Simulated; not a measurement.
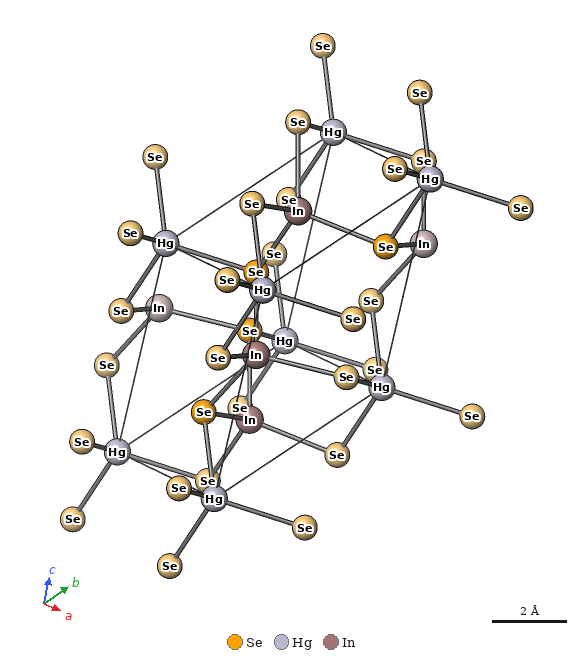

We look at a ball-and-stick model of the crystal slightly off an axis. The wireframe shows the simulation cell. Neighbours across the faces are drawn wherever a bond reaches them, in fainter colours.

```xyz
7
Lattice="0.0000 5.7279 0.0000 5.7279 0.0000 0.0000 2.8640 2.8640 -5.8631" Properties=species:S:1:pos:R:3 pbc="T T T"
Se    4.4105    4.1814   -4.2566
Se    1.3174    4.1814   -1.6065
Se    7.0454    7.2745   -4.2566
Se    4.4105    1.5465   -1.6065
Hg    0.0000    0.0000    0.0000
In    2.8640    5.7279   -2.9315
In    5.7279    5.7279   -5.8631
```

Theory: DFT, PAW plane waves, r2SCAN. Numerical settings: plane-wave cutoff 500 eV, a 5×5×5 grid in reciprocal space, Fermi-Dirac smearing of 0.027 eV, no spin polarisation.

### How are the electrons shared out in a Bader analysis?

In +1.13 e; Hg +0.39 e; Se -0.66 e.

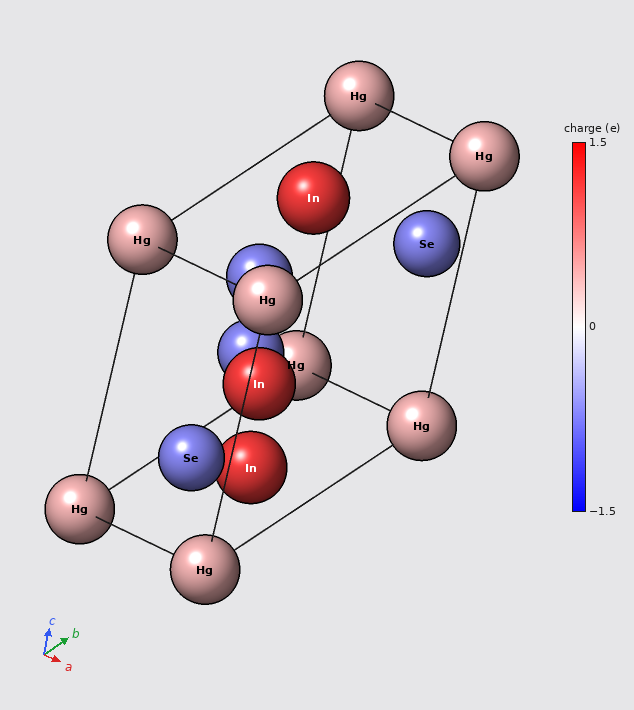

The atoms coloured by those charges.

The geometry is that of a structure as deposited in the Crystallography Open Database, scaled to 98.1 % of the listed volume, without relaxation. It was run through an electronic-structure code as a DFT input.

The run behind this (7 atoms in its input) took 3.7 min of wall time on one thread (processor not recorded). The program was a development build.
